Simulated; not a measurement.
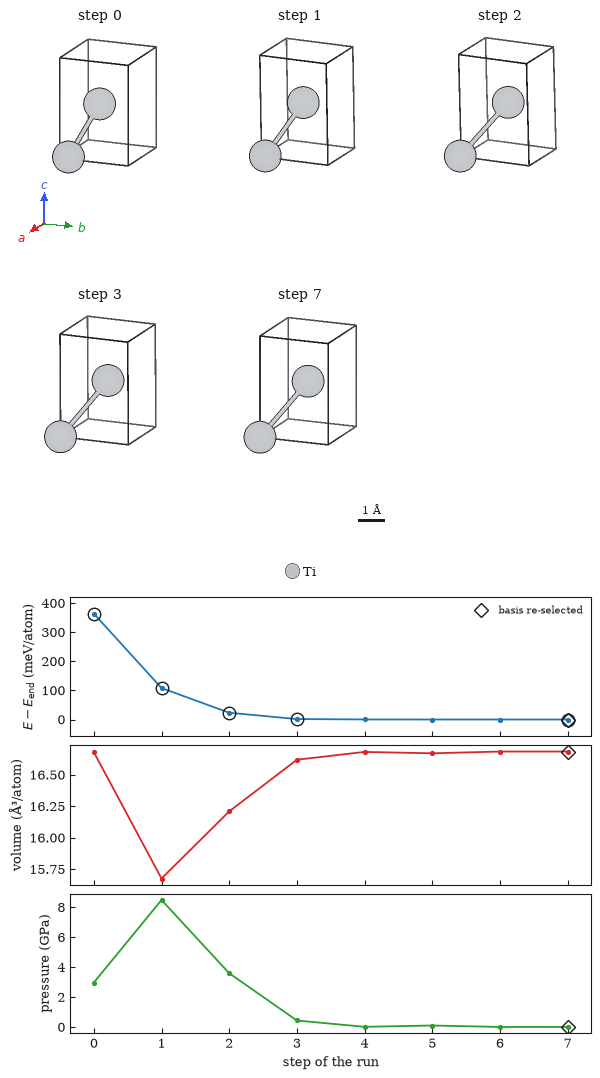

Frames of a relaxation of solid Ti (set up in P-1), marked on the history of the run. Style: ball-and-stick. Shown: the cell of the calculation, slightly off an axis.

Case: all atoms moved at random, sigma 0.25 Å for each component; relaxed back.

These are results of DFT PBEsol, scalar-relativistic, plane waves, PAW, not measurements.

Input file:
```yaml
crystal:
  lattice:
    - [0.0, -2.0279211515, -2.0279211515]
    - [0.0, 2.0279211515, -2.0279211515]
    - [4.0558423031, 0.0, 0.0]
  atoms:
    - { symbol: Ti, position: [0.5207702176, 0.3829567332, 0.4817735885] }
    - { symbol: Ti, position: [-0.0207702176, 0.1170432668, 0.0182264115] }
basis:
  ecutwfc: 420
kpoints:
  mp_grid: { grid: [12, 12, 8] }
hamiltonian:
  xc: pbesol
scf:
  occupations: { method: gaussian, width: 0.15 }
output:
  forces: true
  stress: true
  eigenvalues: true
relax:
  adjacent_minimum: "off"
  f_tol: 0.01
  max_steps: 80
  cell: { stress_tol: 0.1 }
```

Command:
```bash
dft run input.yaml --threads 2 --pin off --max-ram 5120MiB --backend cpu --events-out ev --progress --plain --runs-dir out
```

Describe the path.

Answer. The energy falls by 364 meV per atom in 6 accepted moves (7 points after the start). The largest force component goes from 1.2 to under 0.0001 eV/Å. The pressure goes from 2.97 to 0.00 GPa. The SCF was repeated once at an unchanged geometry on a basis and grid sized afresh for the cell, which shifted the energy by less than 0.05 meV per atom at most. The largest moves relative to the cell, 0.35 Å, are those of Ti1 and Ti2. Ti1 goes roughly along [−1 3 1]. The drawn cell changes at constant volume: a = b 2.868 → 2.859 Å (−0.3 %), c 4.056 → 4.083 Å (+0.7 %). Among the contacts that change: Ti1–Ti2 3.403 → 2.873 Å, Ti1–Ti2 (another image) 2.418 → 2.873 Å, Ti1–Ti2 (another image) 3.301 → 2.873 Å, Ti1–Ti2 (another image) 3.222 → 2.873 Å. Within 0.06 Å the space group is P-1 at the start and Fm-3m at the end; at a tighter tolerance it can be lower. Energy changes below include the shifts from bases selected anew. From step 0 to 1: Ti atoms move most (0.18 Å), volume −6.0 %, energy −256 meV per atom. From step 1 to 2: Ti atoms move most (0.19 Å), volume +3.4 %, energy −84.9 meV per atom. From step 2 to 3: Ti atoms move most (0.04 Å), volume +2.5 %, energy −21.7 meV per atom. From step 3 to 7: volume +0.4 %, energy −1.6 meV per atom.

The PBEsol cell relaxation behind this (2 atoms in its input) took 71 s of wall time on 2 threads of Intel Xeon Platinum 8259CL (Skylake/Cascade Lake), with a peak memory of 0.64 GiB. The host was shared, and the program was a development build.
